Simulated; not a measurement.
**Run report: Ta$_{6}$HC, geometry relaxation (part 1 of 3)**

The run: geometry relaxation of Ta$_{6}$HC (slab, 8 atoms in the cell). Method and program: DFT PBEsol, scalar-relativistic, plane waves, PAW, no spin polarisation.

The structure derives from an entry of the Crystallography Open Database. The input holds or restrains some coordinates. It belongs to a series of runs on one base structure; here: CH put at a bridge Ta-Ta site.

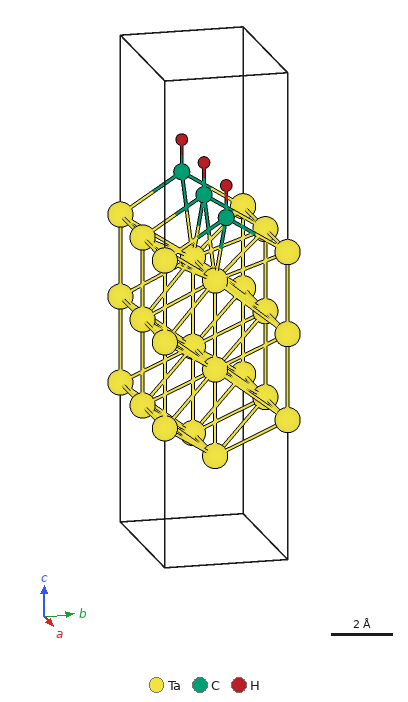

*The starting structure (ball-and-stick view of the 2 × 1 repeat of the cell, with the vacuum cut short, seen slightly off an axis). An atom can appear more than once, as a periodic image.*

## Input
```yaml
crystal:
  lattice:
    - [2.9525883348, 0.0, 0.0]
    - [0.0, 4.1755904672, 0.0]
    - [0.0, 0.0, 27.4814708371]
  atoms:
    - { symbol: Ta, position: [0.5, 0.5, 0.3092993112] }
    - { symbol: Ta, position: [0.0, 0.0, 0.363018931] }
    - { symbol: Ta, position: [0.5, 0.5, 0.4167385509] }
    - { symbol: Ta, position: [0.0, 0.0, 0.4698906669] }
    - { symbol: Ta, position: [0.5, 0.5, 0.5274161381] }
    - { symbol: Ta, position: [0.0, 0.0, 0.5718159958] }
    - { symbol: C, position: [0.0, 0.5, 0.6198483594] }
    - { symbol: H, position: [0.0, 0.5, 0.6598753291] }
basis:
  ecutwfc: 420
kpoints:
  mp_grid: { grid: [10, 7, 1] }
hamiltonian:
  xc: pbesol
scf:
  occupations: { method: gaussian, width: 0.1 }
output:
  forces: true
  eigenvalues: true
  write_density: true
  write_potential: true
  elf: true
  volumetric_format: npy
relax:
  adjacent_minimum: "off"
  f_tol: 0.03
  max_steps: 70
  constraints: [{ sites: [0, 1, 2] }]
efield:
  axis: 3
  dipole_correction: true
  ramp_width: 0.04
```

Run on 2 threads of Intel Xeon (Granite Rapids), 32 GiB of memory available, shared host.

Launch command:
```bash
dft run input.yaml --threads 2 --pin off --max-ram 5120MiB --backend cpu --events-out ev --progress --plain --runs-dir out
```

## Output
```
Engine: dft, x86_64-unknown-linux-gnu
Pseudopotentials: kind: paw
Pseudopotential: Ta, paw, valence charge 13, recommended cutoff 420 eV (normal), Ta.paw
Pseudopotential: C, paw, valence charge 4, recommended cutoff 420 eV (normal), C.paw
Pseudopotential: H, paw, valence charge 1, recommended cutoff 420 eV (normal), H.paw
Functional definition: PBEsol
  exchange = pbesol_x
  correlation = pbesol_c
Crystal: 8 atoms, lattice volume = 338.814 Å³
Basis set: ecut = 420 eV, 6563 PW (Γ), exchange–correlation on 40×60×384 points (8 copies of the dense FFT grid, shifted against one another)
Bands: 50, of which v1, the nominal top of the filled ones, is band 42 counted from 1 (41 counted from 0)
Symmetry: 4 space group operations
Space group: Pmm2 (ITA 25), of the structure as read, at distance tolerance 7.0e-5 Å
k-points: 24 of 70
Non-local potential: Ta, projectors of the file, l = 0: 3, l = 1: 2, l = 2: 2, l = 3: 1
Non-local potential: C, projectors of the file, l = 0: 2, l = 1: 2, l = 2: 1
Non-local potential: H, projectors of the file, l = 0: 2, l = 1: 1
PAW form: soft (Blöchl's): semilocal exchange-correlation on the pseudo side does not see the compensation charge
PAW frozen core: Ta, regenerated for the run's functional, and the local potential with it (the file was generated under x = pbe(κ = 0.804, μ = 0.2195149727645171), c = pbe(β = 0.06672455060314922))
PAW frozen core: C, regenerated for the run's functional, and the local potential with it (the file was generated under x = pbe(κ = 0.804, μ = 0.2195149727645171), c = pbe(β = 0.06672455060314922))
PAW one-centre angular grid: Ta, 590 points (default); XC on 64 Gauss nodes
PAW one-centre angular grid: C, 110 points (default); XC on 64 Gauss nodes
PAW one-centre angular grid: H, 110 points (default); XC on 64 Gauss nodes
Initial density: superposition of atomic densities (neutral atoms: chi_scale 0, normalization atom), corrected by the library's trained network
Initial wavefunctions: pseudopotential atomic-orbital guess
Functional: x = pbesol(κ = 0.804, μ = 0.12345679012345678), c = pbesol(β = 0.046)
SCF iter   1: F=—  HF=-59093.715278 eV  |F-HF|=—  |Δ(HF+E_count)|=         —  Δρ=7.06e-3  dr2=4.25e0  ethr=1.77e-3  p=0.034 e·Å  D=1.81e-2 V/Å  ΔV_dip=-0.50 eV  dr2_dipole=1.70e0  V_vac-E_F(+/−)=3.81/4.31 eV  ⟨swp⟩=9.0  Hψ=5186  notcnv=0
efield: sawtooth ramp at fractional position 0.9646 (placed from the atoms, in the widest stretch of the axis that holds none; the zero of the levels goes with the place), width 0.0400; the density the first Hamiltonian is built on has a dipole p = 0.034 e·Å; the dipole correction subtracts the counter field D = 1.81e-2 V/Å, which shifts the + side's vacuum level by -0.50 eV against the − side's; the planar-averaged density in the ramp window peaks in size at 3.0e-5 e/Å³
preconditioner: auto → LDOS  [metal: Δε(μ)=0.015 eV  Ē_g=3.977 eV  σ=0.100 eV  W_gap=0.09  n_scr=50 (ndim 8)  ℏωp=11.9 eV  f_vac=0.566  D(μ)=8.38/eV (n_scr^D=44)  β→1.0]
SCF iter   2: F=—  HF=-59093.644496 eV  |F-HF|=—  |Δ(HF+E_count)|=   7.08e-2  Δρ=2.00e-3  dr2=4.60e-2  ethr=1.77e-3  p=-0.004 e·Å  D=-2.13e-3 V/Å  ΔV_dip=0.06 eV  dr2_dipole=1.09e-2  V_vac-E_F(+/−)=4.00/3.94 eV  ⟨swp⟩=1.3  Hψ=1408  notcnv=0  defer=10
SCF iter   3: F=—  HF=-59093.643197 eV  |F-HF|=—  |Δ(HF+E_count)|=   1.30e-3  Δρ=6.98e-4  dr2=8.33e-3  ethr=5.54e-5  p=-0.003 e·Å  D=-1.62e-3 V/Å  ΔV_dip=0.04 eV  dr2_dipole=2.17e-3  V_vac-E_F(+/−)=3.99/3.94 eV  ⟨swp⟩=2.8  Hψ=2299  notcnv=0  defer=34
SCF iter   4: F=—  HF=-59093.642932 eV  |F-HF|=—  |Δ(HF+E_count)|=   2.66e-4  Δρ=1.79e-4  dr2=2.40e-4  ethr=1.00e-5  p=-0.006 e·Å  D=-2.95e-3 V/Å  ΔV_dip=0.08 eV  dr2_dipole=1.93e-5  V_vac-E_F(+/−)=3.98/3.90 eV  ⟨swp⟩=2.3  Hψ=1651  notcnv=0  defer=32
SCF iter   5: F=—  HF=-59093.642985 eV  |F-HF|=—  |Δ(HF+E_count)|=   5.33e-5  Δρ=6.41e-5  dr2=3.96e-5  ethr=2.89e-7  p=-0.006 e·Å  D=-3.47e-3 V/Å  ΔV_dip=0.10 eV  dr2_dipole=3.30e-6  V_vac-E_F(+/−)=3.98/3.89 eV  ⟨swp⟩=2.4  Hψ=1965  notcnv=0  defer=29
SCF iter   6: F=-59093.642992 eV  HF=-59093.642993 eV  |F-HF|=4.82e-7  |Δ(HF+E_count)|=   7.35e-6  Δρ=1.81e-5  dr2=3.05e-6  ethr=2.71e-8  p=-0.007 e·Å  D=-3.78e-3 V/Å  ΔV_dip=0.10 eV  dr2_dipole=1.04e-8  V_vac-E_F(+/−)=3.98/3.88 eV  ⟨swp⟩=23.4  Hψ=13044  notcnv=0
SCF 1 converged in 6 iterations: F = -59093.642992 eV  dr2 = 3.05e-6
  Residual-converged pass: ⟨swp⟩=1.1  Hψ=1298  notcnv=0  max |occ|·‖R‖ = 7.0e-9 eV (tolerance 1.0e-8 eV)  dr2=3.05e-6  dr2_onsite=1.30e-8  max |Δocc| = 8.4e-10
  greatest PAW one-centre occupation: 1.000 electrons in one spin orbital (limit 2), on the Ta atom at site 3 (counted from 0), in its partial waves of l = 0
relax step   1: F+E_penalty+E_count = -59093.64299207 eV  Δ(F+E_penalty+E_count) = +0.000e0 eV  max|allowed force component| = 4.325e0 eV/Å  Δτ_max = 0.0000 Å  (6 SCF iters, dr2 threshold 2.25e-5 eV, accepted)
Initial density: handed on by an earlier stage of this run
Initial wavefunctions: those handed on with the density
iter 1 solved again at ethr=1.51e-3 eV; its pass at ethr=3.10e-3 eV (dr2=1.25e0 eV) is discarded
SCF iter   1: F=—  HF=-59094.990470 eV  |F-HF|=—  |Δ(HF+E_count)|=         —  Δρ=1.18e-2  dr2=1.11e0  ethr=1.51e-3  p=-0.007 e·Å  D=-3.78e-3 V/Å  ΔV_dip=0.10 eV  dr2_dipole=1.02e-1  V_vac-E_F(+/−)=3.93/3.82 eV  ⟨swp⟩=1.3  Hψ=4162  notcnv=0  defer=43
efield: sawtooth ramp at fractional position 0.9646 (handed on by an earlier solve), width 0.0400; the density the first Hamiltonian is built on has a dipole p = -0.007 e·Å; the dipole correction subtracts the counter field D = -3.78e-3 V/Å, which shifts the + side's vacuum level by +0.10 eV against the − side's; the planar-averaged density in the ramp window peaks in size at 7.3e-6 e/Å³
preconditioner: auto → LDOS  [metal: Δε(μ)=0.052 eV  Ē_g=4.062 eV  σ=0.100 eV  W_gap=0.28  n_scr=50 (ndim 8)  ℏωp=11.9 eV  f_vac=0.565  D(μ)=6.80/eV (n_scr^D=38)  β→1.0]
SCF iter   2: F=—  HF=-59094.870665 eV  |F-HF|=—  |Δ(HF+E_count)|=   1.20e-1  Δρ=4.64e-3  dr2=1.33e-1  ethr=1.34e-3  p=0.058 e·Å  D=3.12e-2 V/Å  ΔV_dip=-0.86 eV  dr2_dipole=1.92e-2  V_vac-E_F(+/−)=3.00/3.86 eV  ⟨swp⟩=3.1  Hψ=1827  notcnv=0  defer=43
SCF iter   3: F=—  HF=-59094.853364 eV  |F-HF|=—  |Δ(HF+E_count)|=   1.73e-2  Δρ=1.16e-3  dr2=1.04e-2  ethr=1.60e-4  p=0.026 e·Å  D=1.38e-2 V/Å  ΔV_dip=-0.38 eV  dr2_dipole=1.49e-4  V_vac-E_F(+/−)=3.48/3.86 eV  ⟨swp⟩=2.2  Hψ=1735  notcnv=0  defer=43
SCF iter   4: F=—  HF=-59094.852135 eV  |F-HF|=—  |Δ(HF+E_count)|=   1.23e-3  Δρ=2.64e-4  dr2=6.52e-4  ethr=1.25e-5  p=0.029 e·Å  D=1.56e-2 V/Å  ΔV_dip=-0.43 eV  dr2_dipole=5.16e-5  V_vac-E_F(+/−)=3.42/3.85 eV  ⟨swp⟩=3.1  Hψ=2034  notcnv=0  defer=43
SCF iter   5: F=-59094.852139 eV  HF=-59094.852149 eV  |F-HF|=1.05e-5  |Δ(HF+E_count)|=   1.41e-5  Δρ=7.23e-5  dr2=2.72e-5  ethr=1.20e-7  p=0.029 e·Å  D=1.53e-2 V/Å  ΔV_dip=-0.42 eV  dr2_dipole=1.47e-6  V_vac-E_F(+/−)=3.43/3.85 eV  ⟨swp⟩=24.2  Hψ=13897  notcnv=0
SCF 2 converged in 5 iterations: F = -59094.852139 eV  dr2 = 2.72e-5
relax step   2: F+E_penalty+E_count = -59094.85213894 eV  Δ(F+E_penalty+E_count) = -1.209e0 eV  max|allowed force component| = 2.703e0 eV/Å  Δτ_max = 0.1950 Å  (5 SCF iters, dr2 threshold 1.00e-4 eV, accepted)
iter 1 solved again at ethr=2.56e-3 eV; its pass at ethr=3.10e-3 eV (dr2=2.13e0 eV) is discarded
SCF iter   1: F=—  HF=-59095.519137 eV  |F-HF|=—  |Δ(HF+E_count)|=         —  Δρ=1.20e-2  dr2=2.17e0  ethr=2.56e-3  p=0.029 e·Å  D=1.53e-2 V/Å  ΔV_dip=-0.42 eV  dr2_dipole=4.01e-1  V_vac-E_F(+/−)=3.48/3.90 eV  ⟨swp⟩=1.0  Hψ=4208  notcnv=0  defer=17
efield: sawtooth ramp at fractional position 0.9646 (handed on by an earlier solve), width 0.0400; the density the first Hamiltonian is built on has a dipole p = 0.029 e·Å; the dipole correction subtracts the counter field D = 1.53e-2 V/Å, which shifts the + side's vacuum level by -0.42 eV against the − side's; the planar-averaged density in the ramp window peaks in size at 4.4e-6 e/Å³
preconditioner: auto → LDOS  [metal: Δε(μ)=0.035 eV  Ē_g=4.157 eV  σ=0.100 eV  W_gap=0.20  n_scr=50 (ndim 8)  ℏωp=11.9 eV  f_vac=0.574  D(μ)=5.61/eV (n_scr^D=28)  β→1.0]
SCF iter   2: F=—  HF=-59095.471818 eV  |F-HF|=—  |Δ(HF+E_count)|=   4.73e-2  Δρ=6.31e-3  dr2=5.40e-1  ethr=2.56e-3  p=0.107 e·Å  D=5.74e-2 V/Å  ΔV_dip=-1.58 eV  dr2_dipole=1.34e-3  V_vac-E_F(+/−)=2.25/3.83 eV  ⟨swp⟩=3.4  Hψ=1863  notcnv=0  defer=17
SCF iter   3: F=—  HF=-59095.379120 eV  |F-HF|=—  |Δ(HF+E_count)|=   9.27e-2  Δρ=1.26e-3  dr2=1.63e-2  ethr=6.51e-4  p=0.042 e·Å  D=2.24e-2 V/Å  ΔV_dip=-0.62 eV  dr2_dipole=1.38e-5  V_vac-E_F(+/−)=3.24/3.85 eV  ⟨swp⟩=3.5  Hψ=2005  notcnv=0  defer=28
SCF iter   4: F=—  HF=-59095.376376 eV  |F-HF|=—  |Δ(HF+E_count)|=   2.74e-3  Δρ=2.49e-4  dr2=7.47e-4  ethr=1.96e-5  p=0.044 e·Å  D=2.36e-2 V/Å  ΔV_dip=-0.65 eV  dr2_dipole=2.72e-4  V_vac-E_F(+/−)=3.20/3.85 eV  ⟨swp⟩=2.9  Hψ=2005  notcnv=0  defer=31
SCF iter   5: F=-59095.376396 eV  HF=-59095.376419 eV  |F-HF|=2.27e-5  |Δ(HF+E_count)|=   4.27e-5  Δρ=5.69e-5  dr2=3.26e-5  ethr=1.20e-7  p=0.043 e·Å  D=2.30e-2 V/Å  ΔV_dip=-0.63 eV  dr2_dipole=1.07e-5  V_vac-E_F(+/−)=3.22/3.85 eV  ⟨swp⟩=23.9  Hψ=13597  notcnv=0
SCF 3 converged in 5 iterations: F = -59095.376396 eV  dr2 = 3.26e-5
  greatest PAW one-centre occupation: 1.000 electrons in one spin orbital (limit 2), on the Ta atom at site 5 (counted from 0), in its partial waves of l = 0
relax step   3: F+E_penalty+E_count = -59095.37639624 eV  Δ(F+E_penalty+E_count) = -5.243e-1 eV  max|allowed force component| = 2.680e0 eV/Å  Δτ_max = 0.2000 Å  (5 SCF iters, dr2 threshold 1.00e-4 eV, accepted)
SCF iter   1: F=—  HF=-59096.485982 eV  |F-HF|=—  |Δ(HF+E_count)|=         —  Δρ=1.56e-2  dr2=5.17e0  ethr=3.10e-3  p=0.043 e·Å  D=2.30e-2 V/Å  ΔV_dip=-0.63 eV  dr2_dipole=1.00e0  V_vac-E_F(+/−)=3.23/3.86 eV  ⟨swp⟩=6.2  Hψ=3274  notcnv=0  defer=15
efield: sawtooth ramp at fractional position 0.9646 (handed on by an earlier solve), width 0.0400; the density the first Hamiltonian is built on has a dipole p = 0.043 e·Å; the dipole correction subtracts the counter field D = 2.30e-2 V/Å, which shifts the + side's vacuum level by -0.63 eV against the − side's; the planar-averaged density in the ramp window peaks in size at 7.7e-6 e/Å³
preconditioner: auto → LDOS  [metal: Δε(μ)=0.007 eV  Ē_g=4.266 eV  σ=0.100 eV  W_gap=0.04  n_scr=50 (ndim 8)  ℏωp=11.9 eV  f_vac=0.574  D(μ)=6.11/eV (n_scr^D=32)  β→1.0]
SCF iter   2: F=—  HF=-59096.455172 eV  |F-HF|=—  |Δ(HF+E_count)|=   3.08e-2  Δρ=1.52e-2  dr2=4.32e0  ethr=3.10e-3  p=0.068 e·Å  D=3.64e-2 V/Å  ΔV_dip=-1.00 eV  dr2_dipole=9.13e-1  V_vac-E_F(+/−)=2.79/3.79 eV  ⟨swp⟩=3.1  Hψ=2077  notcnv=0  defer=32
SCF iter   3: F=—  HF=-59096.156513 eV  |F-HF|=—  |Δ(HF+E_count)|=   2.99e-1  Δρ=1.79e-3  dr2=5.74e-2  ethr=3.10e-3  p=0.051 e·Å  D=2.70e-2 V/Å  ΔV_dip=-0.74 eV  dr2_dipole=1.01e-2  V_vac-E_F(+/−)=3.10/3.84 eV  ⟨swp⟩=2.2  Hψ=1892  notcnv=0  defer=30
SCF iter   4: F=—  HF=-59096.153287 eV  |F-HF|=—  |Δ(HF+E_count)|=   3.23e-3  Δρ=4.07e-4  dr2=8.05e-4  ethr=6.91e-5  p=0.054 e·Å  D=2.87e-2 V/Å  ΔV_dip=-0.79 eV  dr2_dipole=7.22e-5  V_vac-E_F(+/−)=3.06/3.85 eV  ⟨swp⟩=2.0  Hψ=1695  notcnv=0  defer=35
SCF iter   5: F=—  HF=-59096.153478 eV  |F-HF|=—  |Δ(HF+E_count)|=   1.92e-4  Δρ=1.57e-4  dr2=2.64e-4  ethr=9.70e-7  p=0.054 e·Å  D=2.88e-2 V/Å  ΔV_dip=-0.79 eV  dr2_dipole=4.10e-5  V_vac-E_F(+/−)=3.05/3.85 eV  ⟨swp⟩=2.8  Hψ=2110  notcnv=0  defer=35
SCF iter   6: F=-59096.153456 eV  HF=-59096.153456 eV  |F-HF|=9.46e-11  |Δ(HF+E_count)|=   2.18e-5  Δρ=4.68e-5  dr2=1.16e-5  ethr=1.20e-7  p=0.055 e·Å  D=2.94e-2 V/Å  ΔV_dip=-0.81 eV  dr2_dipole=1.79e-7  V_vac-E_F(+/−)=3.04/3.85 eV  ⟨swp⟩=24.6  Hψ=13532  notcnv=0
SCF 4 converged in 6 iterations: F = -59096.153456 eV  dr2 = 1.16e-5
relax step   4: F+E_penalty+E_count = -59096.15345640 eV  Δ(F+E_penalty+E_count) = -7.771e-1 eV  max|allowed force component| = 1.141e0 eV/Å  Δτ_max = 0.1946 Å  (6 SCF iters, dr2 threshold 1.00e-4 eV, accepted)
iter 1 solved again at ethr=1.90e-3 eV; its pass at ethr=3.10e-3 eV (dr2=1.57e0 eV) is discarded
```

The PBEsol relaxation behind this (8 atoms in its input) needed 73 s (wall time) on 2 threads of Intel Xeon 6975P-C (Granite Rapids). The machine was shared with other jobs. The program was a development build.
